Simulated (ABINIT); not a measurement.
# Te2Mo (P6_3/mmc) in ABINIT: a series of runs

The runs below take Te2Mo through band structure, with LDA, PBEsol, r2SCAN.

All numbers are computed with ABINIT 10.8.3 (patched build); they aren't measurements. Logs are shortened: lines on timing, memory, paths and dates and some standing lists are left out, and cuts for length are marked. The log counts tension as positive stress, the text compression.

**Experimental background.**

“Broadband infrared study of pressure-tunable Fano resonance and metallization transition in 2H-MoTe2”, 2022, pmc:9569381 quotes, for a bulk crystal of Te2Mo at 300 K: band gap 0.88 ± 0.05 eV (indirect).

The results are compared with them further down.

## (1) The structure

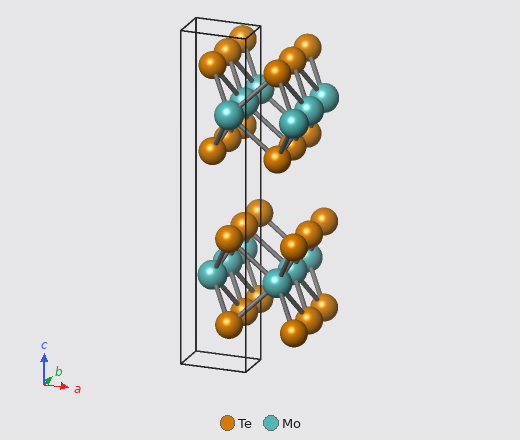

The structure, seen slightly off an axis (tellurium orange, molybdenum teal).

## (2) Band structure, LDA

run.abi reads:

```
ndtset 2

pp_dirpath "./"
pseudos "Te.LDA_PW-JTH.xml, Mo.LDA_PW-JTH.xml"

acell 3*1.0 Angstrom
rprim
     3.5182000000     0.0000000000     0.0000000000
    -1.7591000000     3.0468505756     0.0000000000
     0.0000000000     0.0000000000    13.9736000000
ntypat 2
znucl 52 42
natom 6
typat 1 1 1 1 2 2
xred
     0.6666666667     0.3333333333     0.3790000000
     0.3333333333     0.6666666667     0.8790000000
     0.6666666667     0.3333333333     0.1210000000
     0.3333333333     0.6666666667     0.6210000000
     0.6666666667     0.3333333333     0.7500000000
     0.3333333333     0.6666666667     0.2500000000

ecut 408.170794 eV
pawecutdg 30.0

ixc 7

occopt 3
tsmear 0.05 eV

nstep 100

iomode 3
prtwf 0
prteig 0
prtebands 0
prtden1 1

kptopt1 1
ngkpt1 9 9 2
nshiftk1 1
shiftk1 0.0 0.0 0.0
nband1 32
tolvrs1 1.0e-9

iscf2 -2
getden2 1
nband2 38
nbdbuf2 4
tolwfr2 1.0e-11
kptopt2 -7
ndivsm2 8
prteig2 1
prtvol2 -3
kptbounds2
     0.0000000000     0.0000000000     0.0000000000
     0.5000000000     0.0000000000     0.0000000000
     0.3333333333     0.3333333333     0.0000000000
     0.0000000000     0.0000000000     0.0000000000
     0.0000000000     0.0000000000     0.5000000000
     0.5000000000     0.0000000000     0.5000000000
     0.3333333333     0.3333333333     0.5000000000
     0.0000000000     0.0000000000     0.5000000000
```

Potentials or basis: JTH PAW LDA v2.0.

Command:

```
> abinit run.abi > log 2>&1
```

run.abo:

```text
.Version 10.8.3 of ABINIT
 DATASET    1 : space group P6_3/m m c (#194); Bravais hP (primitive hexag.)
================================================================================
 Values of the parameters that define the memory need for DATASET  1.
     intxc =       0    ionmov =       0      iscf =      17    lmnmax =      18
     lnmax =       6     mgfft =      96  mpssoang =       3    mqgrid =    6511
     natom =       6  nloc_mem =       2    nspden =       1   nspinor =       1
    nsppol =       1      nsym =      24    n1xccc =       1    ntypat =       2
    occopt =       3   xclevel =       1
       mpw =        2818          nfft =       55296          nkpt =          24
 PAW method is used; the additional fine FFT grid is defined by:
   mgfftf=       135    nfftf =    174960
================================================================================
================================================================================

 DATASET    2 : space group P6_3/m m c (#194); Bravais hP (primitive hexag.)
================================================================================
 Values of the parameters that define the memory need for DATASET  2.
     intxc =       0    ionmov =       0      iscf =      -2    lmnmax =      18
     lnmax =       6     mgfft =      96  mpssoang =       3    mqgrid =    6511
     natom =       6  nloc_mem =       2    nspden =       1   nspinor =       1
    nsppol =       1      nsym =      24    n1xccc =       1    ntypat =       2
    occopt =       3   xclevel =       1
       mpw =        2838          nfft =       55296          nkpt =         209
 PAW method is used; the additional fine FFT grid is defined by:
   mgfftf=       135    nfftf =    174960
================================================================================
================================================================================

--------------------------------------------------------------------------------
------------- Echo of variables that govern the present computation ------------
--------------------------------------------------------------------------------
 -outvars: echo values of preprocessed input variables --------
            acell      1.8897261259E+00  1.8897261259E+00  1.8897261259E+00 Bohr
              amu      1.27600000E+02  9.59400000E+01
             ecut      1.50000000E+01 Hartree
           getden1          0
           getden2          1
             iscf1         17
             iscf2         -2
              ixc           7
           jdtset        1    2
           kptopt1          1
           kptopt2         -7
         kptrlatt        9    0    0      0    9    0      0    0    2
          kptrlen1     5.28125540E+01
          kptrlen2     3.00000000E+01
            natom           6
            nband1         32
            nband2         38
           nbdbuf1          0
           nbdbuf2          4
           ndtset           2
           ndivsm1          0
           ndivsm2          8
            ngfft          24      24      96
          ngfftdg          36      36     135
             nkpt1         24
             nkpt2        209
            nstep         100
             nsym          24
           ntypat           2
           occopt           3
        pawecutdg      3.00000000E+01 Hartree
        prtebands           0
           prteig1          0
           prteig2          1
           prtvol1          0
           prtvol2         -3
            prtwf           0
            rprim      3.5182000000E+00  0.0000000000E+00  0.0000000000E+00
                      -1.7591000000E+00  3.0468505756E+00  0.0000000000E+00
                       0.0000000000E+00  0.0000000000E+00  1.3973600000E+01
           shiftk1     0.00000000E+00  0.00000000E+00  0.00000000E+00
           shiftk2     5.00000000E-01  5.00000000E-01  5.00000000E-01
          spgroup         194
           tolvrs1     1.00000000E-09
           tolvrs2     0.00000000E+00
           tolwfr1     0.00000000E+00
           tolwfr2     1.00000000E-11
           tsmear      1.83746611E-03 Hartree
            typat      1  1  1  1  2  2
           useylm           1
           xangst      1.7591000000E+00  1.0156168585E+00  5.2959944000E+00
                      -6.4028626442E-17  2.0312337171E+00  1.2282794400E+01
[... 3012 lines left out ...]
 -1.1400E-02 -1.1400E-02 -1.1393E-02 -1.1393E-02  8.8987E-02  8.8988E-02
  1.6322E-01  1.6642E-01

--- !ResultsGS
iteration_state: {dtset: 2, }
comment   : Summary of ground state results
lattice_vectors:
- [  6.6484345,   0.0000000,   0.0000000, ]
- [ -3.3242172,   5.7577131,   0.0000000, ]
- [  0.0000000,   0.0000000,  26.4062770, ]
lattice_lengths: [   6.64843,    6.64843,   26.40628, ]
lattice_angles: [ 90.000,  90.000, 120.000, ] # degrees, (23, 13, 12)
lattice_volume:   1.0108264E+03
convergence: {deltae:  0.000E+00, res2:  0.000E+00, residm:  9.996E-12, diffor:  0.000E+00, }
etotal    :  -1.71885123E+02
entropy   :   0.00000000E+00
fermie    :  -1.16567834E-01
cartesian_stress_tensor: null
pressure_GPa: null
xred      :
- [  6.6667E-01,   3.3333E-01,   3.7900E-01, Te]
- [  3.3333E-01,   6.6667E-01,   8.7900E-01, Te]
- [  6.6667E-01,   3.3333E-01,   1.2100E-01, Te]
- [  3.3333E-01,   6.6667E-01,   6.2100E-01, Te]
- [  6.6667E-01,   3.3333E-01,   7.5000E-01, Mo]
- [  3.3333E-01,   6.6667E-01,   2.5000E-01, Mo]
cartesian_forces: null
force_length_stats: {min: null, max: null, mean: null, }
...

 Integrated electronic density in atomic spheres:
 ------------------------------------------------
 Atom  Sphere_radius  Integrated_density
    1        2.31107          3.19247774
    2        2.31107          3.18103653
    3        2.31107          3.18103653
    4        2.31107          3.19247774
    5        2.20740         11.26308586
    6        2.20740         11.26308586

================================================================================

 ----iterations are completed or convergence reached----

 Mean square residual over all n,k,spin=   58.173E-13; max=  99.962E-13
 reduced coordinates (array xred) for    6 atoms
       0.666666666667      0.333333333333      0.379000000000
       0.333333333333      0.666666666667      0.879000000000
       0.666666666667      0.333333333333      0.121000000000
       0.333333333333      0.666666666667      0.621000000000
       0.666666666667      0.333333333333      0.750000000000
       0.333333333333      0.666666666667      0.250000000000

 cartesian coordinates (angstrom) at end:
    1      1.75910000000000     1.01561685853333     5.29599440000000
    2     -0.00000000000000     2.03123371706667    12.28279440000000
    3      1.75910000000000     1.01561685853333     1.69080560000000
    4     -0.00000000000000     2.03123371706667     8.67760560000000
    5      1.75910000000000     1.01561685853333    10.48020000000000
    6     -0.00000000000000     2.03123371706667     3.49340000000000
 length scales=  1.889726125908  1.889726125908  1.889726125908 bohr
              =  1.000000000000  1.000000000000  1.000000000000 angstroms
 Eigenvalues (hartree) for nkpt= 209  k points:
 kpt#   1, nband= 38, wtk=  1.00000, kpt=  0.0000  0.0000  0.0000 (reduced coord)
  -2.36120   -2.36120   -1.41364   -1.41364   -1.40866   -1.40866   -1.40866   -1.40866
  -0.61269   -0.60103   -0.58136   -0.56322   -0.34768   -0.30007   -0.24621   -0.19776
  -0.19776   -0.19727   -0.19727   -0.16872   -0.16872   -0.16852   -0.16735   -0.16735
  -0.14227   -0.12848   -0.02426   -0.02426   -0.01994   -0.01994   -0.01716   -0.01716
  -0.00771   -0.00771    0.07481    0.09629    0.14148    0.15318
 kpt#   2, nband= 38, wtk=  1.00000, kpt=  0.0135  0.0000  0.0000 (reduced coord)
  -2.36120   -2.36120   -1.41364   -1.41364   -1.40867   -1.40867   -1.40866   -1.40866
  -0.61259   -0.60093   -0.58129   -0.56315   -0.34757   -0.29996   -0.24625   -0.19799
  -0.19769   -0.19749   -0.19719   -0.16922   -0.16886   -0.16849   -0.16748   -0.16737
  -0.14191   -0.12858   -0.02474   -0.02422   -0.02038   -0.01980   -0.01766   -0.01740
  -0.00843   -0.00790    0.07544    0.09683    0.14145    0.15392
 kpt#   3, nband= 38, wtk=  1.00000, kpt=  0.0270  0.0000  0.0000 (reduced coord)
  -2.36120   -2.36120   -1.41363   -1.41363   -1.40869   -1.40869   -1.40867   -1.40867
  -0.61231   -0.60065   -0.58108   -0.56297   -0.34725   -0.29965   -0.24639   -0.19867
  -0.19815   -0.19746   -0.19695   -0.17066   -0.16928   -0.16839   -0.16787   -0.16743
  -0.14094   -0.12888   -0.02610   -0.02407   -0.02168   -0.01940   -0.01912   -0.01813
[... 1223 lines left out ...]
  -0.13197   -0.13196   -0.02502   -0.02501   -0.02302   -0.02301   -0.01371   -0.01370
  -0.01208   -0.01208    0.09131    0.09131    0.16396    0.16497
 kpt# 208, nband= 38, wtk=  1.00000, kpt=  0.0079  0.0079  0.5000 (reduced coord)
  -2.36120   -2.36120   -1.41364   -1.41364   -1.40867   -1.40867   -1.40866   -1.40866
  -0.60812   -0.60811   -0.57099   -0.57098   -0.32936   -0.32936   -0.20606   -0.20605
  -0.19774   -0.19774   -0.19744   -0.19744   -0.16817   -0.16817   -0.16806   -0.16806
  -0.13193   -0.13192   -0.02364   -0.02363   -0.02312   -0.02312   -0.01199   -0.01199
  -0.01157   -0.01157    0.08958    0.08958    0.16305    0.16463
 kpt# 209, nband= 38, wtk=  1.00000, kpt=  0.0000  0.0000  0.5000 (reduced coord)
  -2.36120   -2.36120   -1.41364   -1.41364   -1.40866   -1.40866   -1.40866   -1.40866
  -0.60821   -0.60821   -0.57105   -0.57105   -0.32947   -0.32946   -0.20594   -0.20593
  -0.19752   -0.19752   -0.19752   -0.19752   -0.16803   -0.16803   -0.16803   -0.16803
  -0.13192   -0.13191   -0.02316   -0.02316   -0.02316   -0.02316   -0.01140   -0.01140
  -0.01139   -0.01139    0.08899    0.08899    0.16322    0.16642

== END DATASET(S) ==============================================================
================================================================================

 -outvars: echo values of variables after computation  --------
            acell      1.8897261259E+00  1.8897261259E+00  1.8897261259E+00 Bohr
           etotal1    -1.7188512257E+02
            fcart1     1.6875183429E-29  7.7943133564E-30 -3.2632004195E-03
                      -8.4375917146E-30 -6.8200241868E-30 -3.2632004195E-03
                       1.1812628400E-29  4.8714458477E-30  3.2632004195E-03
                      -3.3750366858E-30  7.7943133564E-30  3.2632004195E-03
                       8.2688398803E-29  4.5791590969E-29 -0.0000000000E+00
                      -9.9563582232E-29 -5.9431639342E-29 -0.0000000000E+00
            rprim      3.5182000000E+00  0.0000000000E+00  0.0000000000E+00
                      -1.7591000000E+00  3.0468505756E+00  0.0000000000E+00
                       0.0000000000E+00  0.0000000000E+00  1.3973600000E+01
           strten1     7.5214757467E-05  7.5214757375E-05  6.9428557094E-05
                       0.0000000000E+00  0.0000000000E+00  0.0000000000E+00
           xangst      1.7591000000E+00  1.0156168585E+00  5.2959944000E+00
                      -6.4028626442E-17  2.0312337171E+00  1.2282794400E+01
                       1.7591000000E+00  1.0156168585E+00  1.6908056000E+00
                      -6.4028626442E-17  2.0312337171E+00  8.6776056000E+00
                       1.7591000000E+00  1.0156168585E+00  1.0480200000E+01
                      -6.4028626442E-17  2.0312337171E+00  3.4934000000E+00
             xred      6.6666666667E-01  3.3333333333E-01  3.7900000000E-01
                       3.3333333333E-01  6.6666666667E-01  8.7900000000E-01
                       6.6666666667E-01  3.3333333333E-01  1.2100000000E-01
                       3.3333333333E-01  6.6666666667E-01  6.2100000000E-01
                       6.6666666667E-01  3.3333333333E-01  7.5000000000E-01
                       3.3333333333E-01  6.6666666667E-01  2.5000000000E-01
 Calculation completed.
```

Run time: 9.8 min. Hardware: 1 thread of Arm Neoverse V1, shared host; peak memory 0.48 GiB.

Results:

```yaml
Free_energy: -4677.2325 eV
Pressure: -2.2 GPa
Largest_force: 0.168 eV/Å
Band_gap_on_the_k_mesh: 0.71 eV, indirect (least direct gap 1.03 eV)
Band_gap_along_the_path: 0.63 eV, indirect (least direct gap 1.03 eV)
Valence_electrons_inside_the_program's_atomic_spheres: Te 3.19, 3.18; Mo 11.26
```

Forces in eV/Å, atoms in the order of the input:
```
Te   0.000  0.000 -0.168
Te   0.000  0.000 -0.168
Te   0.000  0.000  0.168
Te   0.000  0.000  0.168
Mo   0.000  0.000  0.000
Mo   0.000  0.000  0.000
```

Stress tensor (GPa, compression positive):
```
-2.21  0.00  0.00
 0.00 -2.21  0.00
 0.00  0.00 -2.04
```

Levels at the corners of the path, in eV from the valence-band top:
```
point  band 22  band 23  band 24  band 25  band 26  band 27  band 28  band 29  band 30  band 31
    Γ    -1.09    -1.06    -1.06    -0.38     0.00     2.84     2.84     2.95     2.95     3.03
    M    -1.85    -1.05    -0.97    -0.66    -0.38     1.23     1.30     1.39     1.73     2.51
    K    -3.17    -1.88    -1.88    -0.34    -0.11     0.93     0.93     1.06     2.13     2.24
    Γ    -1.09    -1.06    -1.06    -0.38     0.00     2.84     2.84     2.95     2.95     3.03
    A    -1.08    -1.08    -1.08    -0.09    -0.09     2.87     2.87     2.87     2.87     3.19
    L    -1.98    -0.99    -0.99    -0.52    -0.52     1.26     1.26     1.58     1.58     2.96
    H    -2.80    -2.04    -2.04    -0.25    -0.25     0.93     0.93     1.55     1.55     2.32
    A    -1.08    -1.08    -1.08    -0.09    -0.09     2.87     2.87     2.87     2.87     3.19
```

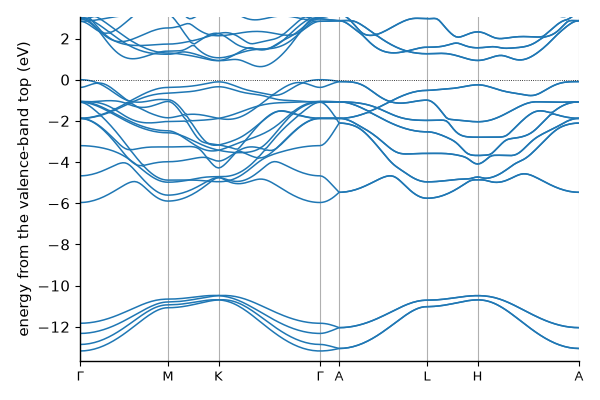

Bands along the path. Deeper bands lie below the picture.

Caveat: spin-orbit coupling is left out, which moves the levels of the heavy elements.

(Part 1 of 2 ends here.)
